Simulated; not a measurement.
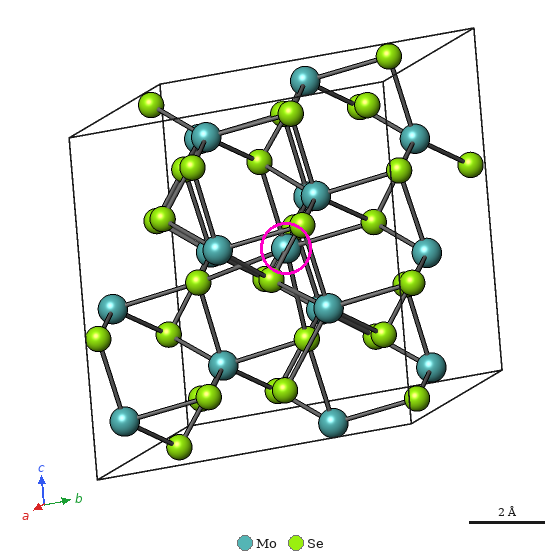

Crystal structure, ball-and-stick style, seen slightly off an axis. Lines trace the edges of the supercell. The host is MoSe₂, in a cell of 39 sites, and the cell is neutral. A ring marks the defect's site.

Question: Describe the defect.

Answer: An interstitial molybdenum atom. It is bonded to six Se at about 2.7 to 2.9 Å. Some metal-metal contacts may not be counted.

Computational set-up: DFT PBE, scalar-relativistic, plane waves, PAW, a 420 eV plane-wave basis, a 2×2×2 k-point mesh, Gaussian smearing of 0.01 eV, collinear spins.

Question: Is the defect magnetic?

Answer: Yes, a net moment of 6.0 μB per cell in this solution.

The atoms were relaxed in the host's cell with DFT PBE, scalar-relativistic, plane waves, PAW.

Run time: the PBE relaxation behind this (40 atoms in its input) took 5.7 min of wall time on 4 threads of Arm Neoverse V1, with a peak memory of 6 GiB. The machine was shared, so the time is rough. The program was a development build.
